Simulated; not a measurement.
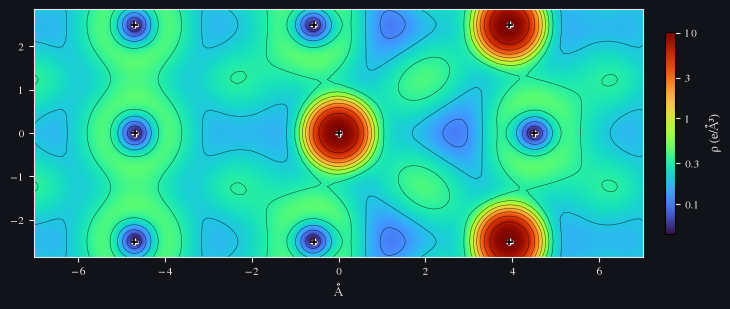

The valence charge density (pseudo) on a plane through atoms (crosses mark nuclei in the plane).

These are results of DFT PBEsol, scalar-relativistic, plane waves, PAW, not measurements.

Candidates:
A. TiSi2, a = 3.52 Å, b = 13.35 Å, c = 3.56 Å, α = 90.00°, β = 90.00°, γ = 90.00°. Space group Cmcm; a cell that goes back to a database of computed crystals (as listed there, or changed since), not necessarily the ambient phase; computed without spin polarisation.
B. TiAl, a = 4.01 Å, b = 4.01 Å, c = 6.92 Å, α = 90.00°, β = 90.00°, γ = 120.00°. Space group R-3m; a cell that goes back to a database of computed crystals (as listed there, or changed since), not necessarily the ambient phase; computed pressure about 6 GPa in this cell; computed without spin polarisation.
C. SrNi2As2, a = 4.11 Å, b = 4.11 Å, c = 10.13 Å, α = 90.00°, β = 90.00°, γ = 90.00°. Space group I4/mmm; a cell that goes back to a database of computed crystals (as listed there, or changed since), not necessarily the ambient phase; computed without spin polarisation.

### Which candidate gave the map?

Candidate A: TiSi2 on the (101) plane of the conventional cell, which holds Ti and Si. Ti–Si (2.56 Å): the density is about 0.32 e/Å³ at the midpoint. Si–Si (2.50 Å): the density is about 0.4 e/Å³ at the midpoint.

Time and hardware: 3 timed runs behind this (PBEsol single point; inputs of 2 to 6 atoms) needed 3.6 to 95 s of wall time each, on 1 to 2 threads of various AMD EPYC and Intel Xeon processors. Launch command of the longest: `dft run input.yaml --threads 2 --pin off --max-ram 5120MiB --backend cpu --events-out ev --progress --plain --runs-dir out`. The hosts were shared, and the program was a development build.
